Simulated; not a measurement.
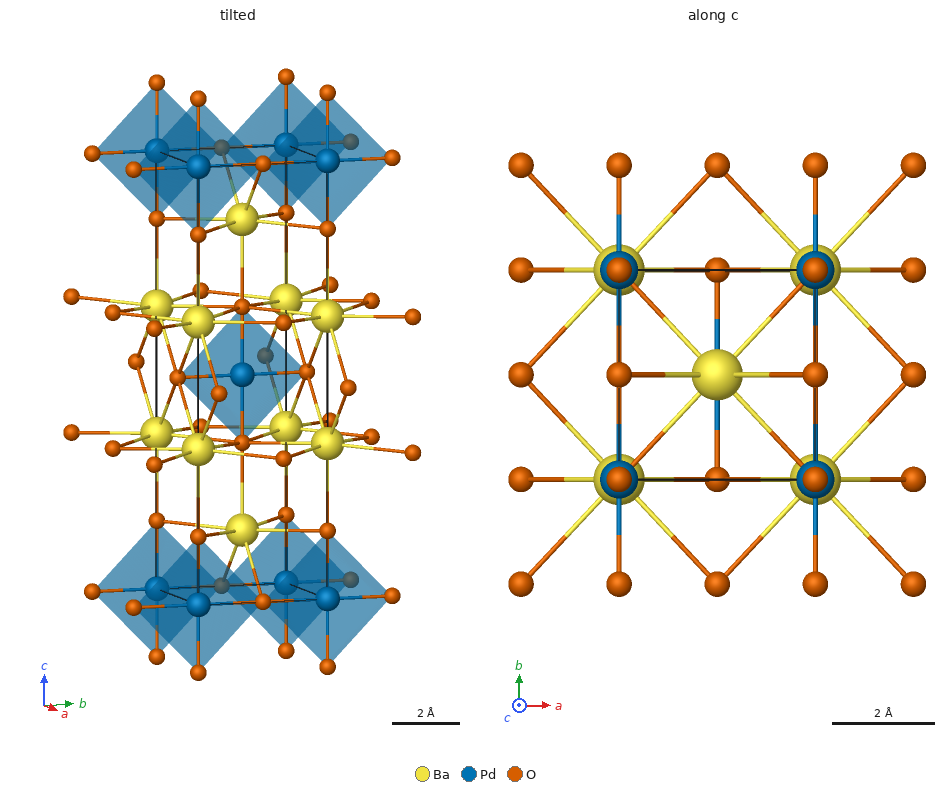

Crystal structure, polyhedral style, seen slightly off an axis and along the c axis. The conventional unit cell is drawn as a box. A few atoms beyond the faces are included. Cell: a = 3.87 Å, b = 4.13 Å, c = 13.37 Å, α = 90.00°, β = 90.00°, γ = 90.00°.

Starting structure: a structure as deposited in the Crystallography Open Database. Earlier steps of the study may have refined or changed the cell and positions. It went into a calculation with the program.

**What structure is drawn here?**

The formula is Ba2PdO3. Space group Immm (No. 71), lattice body-centred orthorhombic. Counting shared atoms by their share gives 4 Ba, 2 Pd, 6 O, or 12 atoms. The polyhedra are PdO4 squares; they share corners. Ba is coordinated by seven O at about 2.7 to 2.8 Å. Pd is surrounded by four O in a square planar arrangement at about 2.1 Å. O takes two kinds of site: 2d with four Ba and two Pd in a distorted octahedral arrangement (about 2.7 Å to Ba, 2.1 Å to Pd); 4i with five Ba and one Pd in a distorted octahedral arrangement (about 2.7 to 2.8 Å to Ba, 2.1 Å to Pd). With all bonds counted the structure is a three-dimensional framework. Leaving out the bonds to Ba, what remains is PdO3 chains along [010].

Electronic-structure method: unnamed code, DFT LDA, scalar-relativistic, plane waves, PAW. Parameters: wavefunction cutoff 420 eV, k-points about 0.19 Å⁻¹ apart, Gaussian smearing of 0.1 eV, no spin polarisation.

**Does it come out as a metal, or with a gap?**

No gap: in this calculation bands cross the Fermi level.

**List the Bader charges.**

Ba +1.46 e; Pd +0.63 e; O -1.21 to -1.12 e.

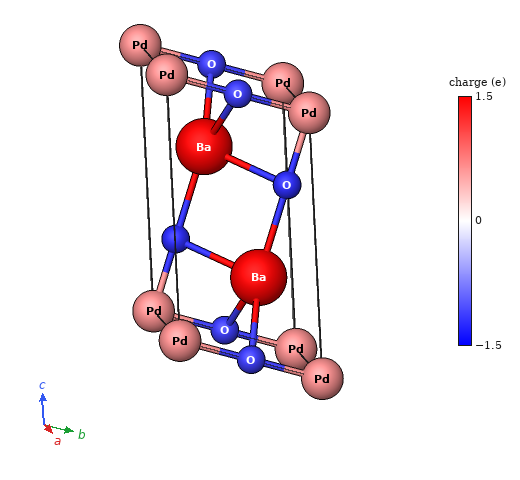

The atoms coloured by those charges. The run's cell of 6 atoms is drawn in a reduced setting, so axes and origin can differ from the first picture.

**Are forces and stress small enough to call this relaxed?**

No. The largest force is 0.38 eV/Å, on O. The pressure is -8.0 GPa, so the cell would contract.

Timing: the LDA single point behind this (6 atoms in its input) took 4.4 min of wall time on one thread (processor not recorded). The program was a development build.
